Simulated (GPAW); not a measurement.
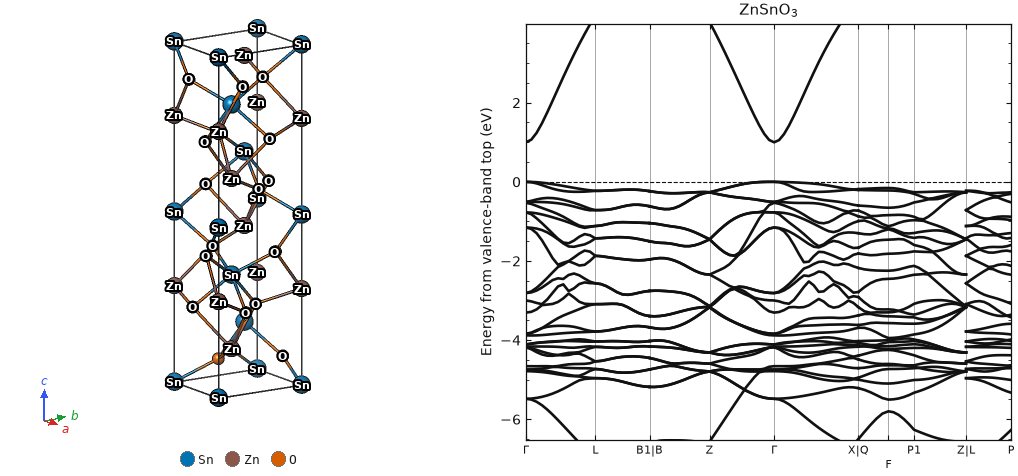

Band structure, beside the structure. Energies are counted from the top of the valence band.

System: ZnSnO$_{3}$, space group R3c, 10 atoms in the primitive cell; a = 5.351 Å, c = 14.224 Å (hexagonal axes).

GPAW; PBEsol, PAW data sets generated in the run's folder for this functional, no spin polarisation, no spin-orbit coupling, 4×4×4 k mesh, 800 eV cutoff, Fermi-Dirac smearing of 0.05 eV.

Question: What does the band structure say about the gap?

Answer: The bands leave a gap. The gap along this path is 1.00 eV and direct: both edges lie at Γ.

Question: How many bands meet at the valence-band top?

Answer: Two bands meet at the valence-band top at Γ: it is doubly degenerate (spin aside).

LDA, GGA and most meta-GGA functionals understate gaps. The cell is at −8 GPa in this functional. The cell comes from a database of computed structures, and whether it is the stable form of this composition wasn't checked. In reduced coordinates of the cell that was run, L is (0.5, 0, 0), B1 is (0.5, 0.237, −0.237), B is (0.763, 0.5, 0.237), Z is (0.5, 0.5, 0.5), X is (0.369, 0, −0.369), Q is (0.631, 0.369, 0), F is (0.5, 0.5, 0), P1 is (0.631, 0.631, 0.237) and P is (0.763, 0.369, 0.369).

Cost: a run of the PBEsol band structure behind this (10 atoms in its input) took 23 min of wall time on one thread of Intel Xeon at 2.7 GHz. The host was shared with other jobs.
